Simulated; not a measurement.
The input:

```
crystal:
  lattice:
    - [2.51618275, 1.45271796, 4.44542272]
    - [-2.51618275, 1.45271796, 4.44542272]
    - [0.0, -2.90543592, 4.44542272]
  atoms:
    - { symbol: Cr, position: [0.0, 0.0, 0.0], spin: 3.0 }
    - { symbol: Cr, position: [0.5, 0.5, 0.5], spin: 3.0 }
    - { symbol: F, position: [0.8653, 0.6347, 0.25] }
    - { symbol: F, position: [0.25, 0.8653, 0.6347] }
    - { symbol: F, position: [0.6347, 0.25, 0.8653] }
    - { symbol: F, position: [0.1347, 0.3653, 0.75] }
    - { symbol: F, position: [0.75, 0.1347, 0.3653] }
    - { symbol: F, position: [0.3653, 0.75, 0.1347] }
kpoints:
  mp_grid: { grid: [5, 5, 5], shift: [0, 0, 0] }
magnetization:
  spin_polarized: true
scf:
  occupations: { method: fermi_dirac }
  lower_state_search: "off"
  max_iter: 200
hamiltonian:
  pseudopotentials: { kind: paw }
  xc: r2scan
  hubbard:
    projectors: all-electron-ortho-atomic
    sites: [{ species: Cr, l: d, u_eff: 4.47 }]
basis:
  ecutwfc: 500
  fft_grid_basis: typed
output:
  forces: true
  stress: true
  eigenvalues: true
  bader: true
  populations: true
  elf: true
  write_potential: true
  volumetric_format: npy
  dos:
    e_range: [-12, 8]
    de: 0.05
    projected: { site_lists: { Cr: [Cr], F: [F] } }
checkpoint:
  read: saved_state
```

How will the Cr d shell be filled?

Counting eigenvalues over 0.6 as filled, Cr has 3 filled d states (d³), 3 up and 0 down; the eigenvalues sum to 3.9. The small eigenvalues come from mixing with neighbours' orbitals.

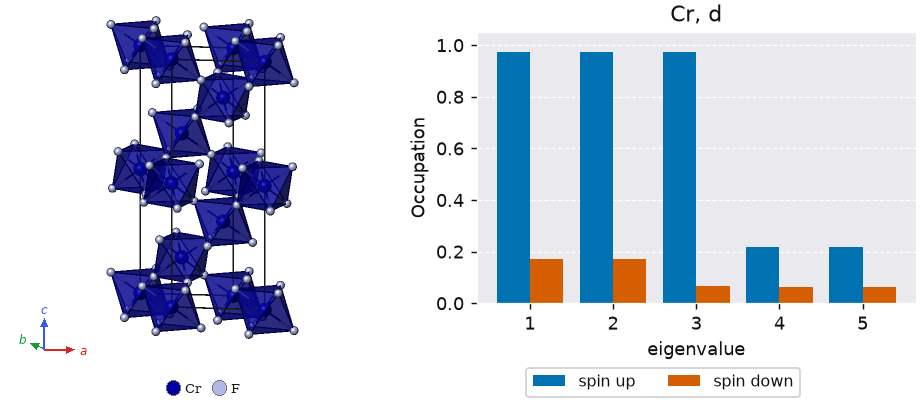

Eigenvalues of the local occupation matrix of the d shell (Löwdin-orthogonalised atomic projectors). The structure is drawn too.

Timing: the run behind this (8 atoms in its input) took 1.9 min on one thread (processor not recorded). The program was a development build.
